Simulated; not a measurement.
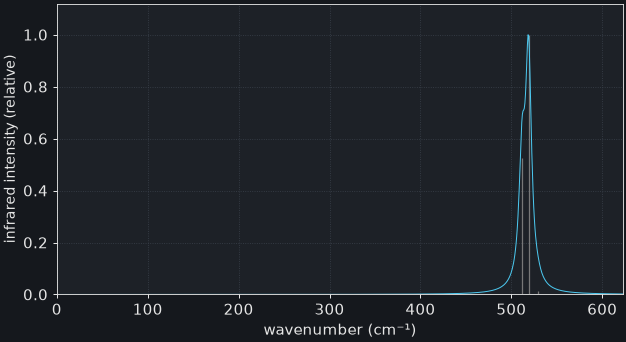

Plotted: infrared spectrum of the zone-centre phonons. Lines are broadened by Lorentzians of 8 cm⁻¹ full width; the spectrum is scaled to its strongest line. These are zero-field (TO) frequencies; inactive modes don't show.

Computed with an electronic-structure code: infrared-active and silent optical phonons at the zone centre of an insulator with atoms at rest in the given cell, intensity summed over the level, zero macroscopic field, imaginary frequencies are negative; PAW. Level: PBE, no spin polarisation.

### For which of these solids was it computed?
A. GaN, P6_3mc (No. 186), 11.8 Å³/atom
B. SiC, P6_3mc (No. 186), 10.5 Å³/atom
C. WBr₆, R-3 (No. 148), 37.9 Å³/atom

A, GaN: strongest line at 518.9, highest clear line at 518.9 cm⁻¹. The others give: WBr₆, strongest line at 211.8, highest clear line at 215.6 cm⁻¹; SiC, strongest line at 776.2, highest clear line at 776.2 cm⁻¹.

For GaN, limits of the calculation: response not fully shown to be converged on the k mesh.

For WBr₆, limits of the calculation: response not fully shown to be converged on the k mesh.

Run times: 3 timed runs behind this (PBE phonon) took 9.6 to 18 min of wall time each, on 1 to 4 threads of Arm Neoverse V2 or Intel Xeon 6975P-C (Granite Rapids). The hosts were shared with other jobs. The program was a development build.
